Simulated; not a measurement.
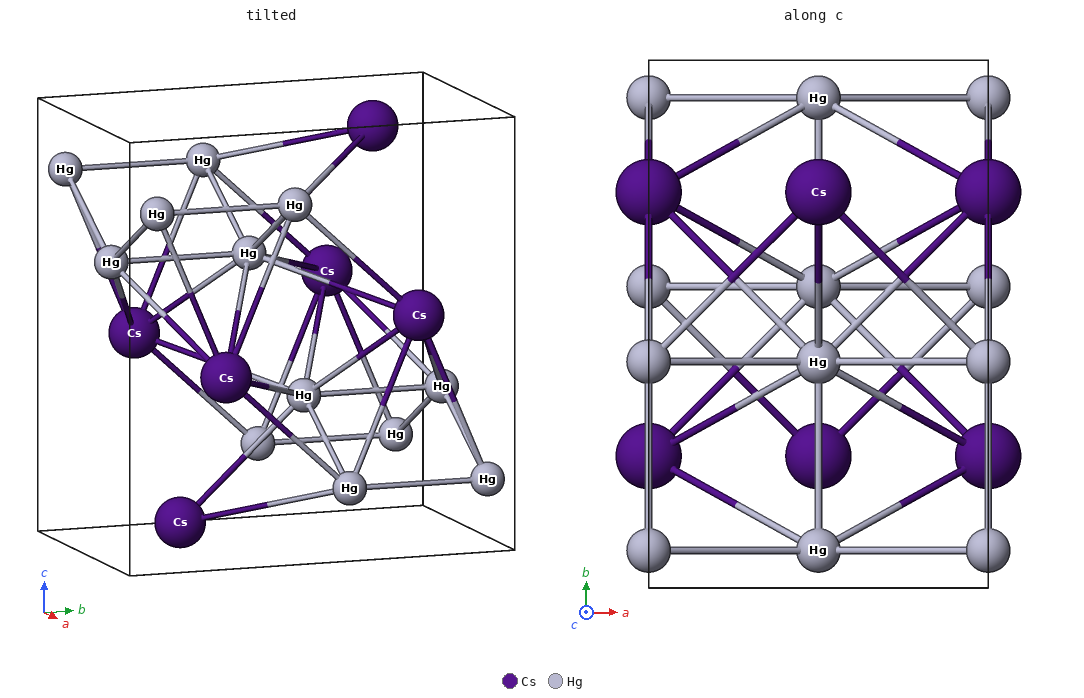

Drawn in the ball-and-stick manner and seen slightly off an axis and along the c axis. The frame is the conventional unit cell; atoms at its boundary are shown with their periodic copies. Cell: a = 5.62 Å, b = 8.74 Å, c = 9.37 Å, α = 90.00°, β = 90.00°, γ = 90.00°.

Provenance: a structure listed in the Materials Project. Earlier steps of the study may have refined or changed the cell and positions. It was the input of a calculation with the program.

**Describe the crystal.**

The structure is one of CsHg₂. Space group Imma (No. 74), lattice body-centred orthorhombic. The cell has 12 atoms, namely 4 Cs, 8 Hg. The numbers of neighbours within bonding distance are Cs 12 and Hg 9.

Computed with DFT r2SCAN, scalar-relativistic, plane waves, PAW. Settings: E_cut = 500 eV, k-points about 0.17 Å⁻¹ apart, Gaussian smearing of 0.1 eV, no spin polarisation.

**Metal or not?**

A metal: bands cross the Fermi level.

**State the Bader charges by element.**

Cs +0.71 e; Hg -0.35 e.

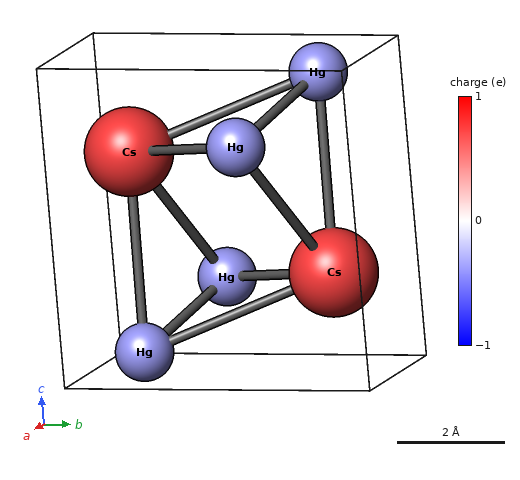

The atoms coloured by those charges. The run's cell of 6 atoms is drawn in a reduced setting, so axes and origin can differ from the first picture.

**Is this the optimised geometry for these settings?**

Yes. All forces vanish to within 0.01 eV/Å. The pressure is 0.0 GPa, close to zero.

The r2SCAN single point behind this (6 atoms in its input) took 5.6 min (wall time) on one thread of Intel Xeon Platinum 8488C (Sapphire Rapids). The command was `dft run input.yaml --threads 1 --pin off --max-ram 2560MiB --backend cpu --events-out ev --progress --plain --runs-dir out`. The host was shared with other jobs. The program was a development build.
